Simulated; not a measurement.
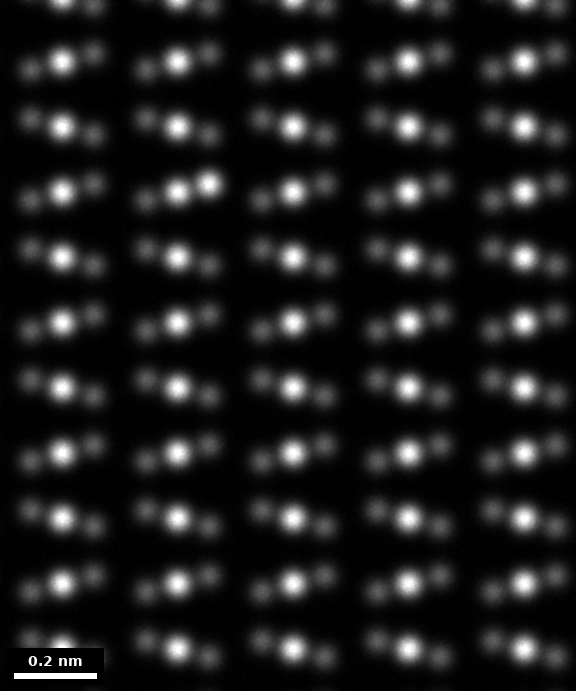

Z-contrast image of NiP2 (C2/c, No. 15) along [102]. Simulation: incoherent imaging, intensity Z^1.7 per atom, probe width 0.50 Å, thin sample. Shot noise was added.

The sample is 1 repeat (9.8 Å) thick. One point defect was put into the perfect crystal, without relaxing the atoms around it. Brightness is counted from the darkest point of the image. Host structure: a calculation's starting geometry.

### Where is the defect (in Å from the left and the top edge), and what does its contrast suggest?

At about 5 Å from the left and 4 Å from the top. The column is brighter, which points to a heavier atom. The column holds 1 atom (P) through the sample, and one P site holds Ni (an antisite), so its peak rises to about 290 % of that of its equals.

Run time: the run behind this (6 atoms in its input) needed 28 s (wall time) on 2 threads (processor not recorded). The program was a development build.
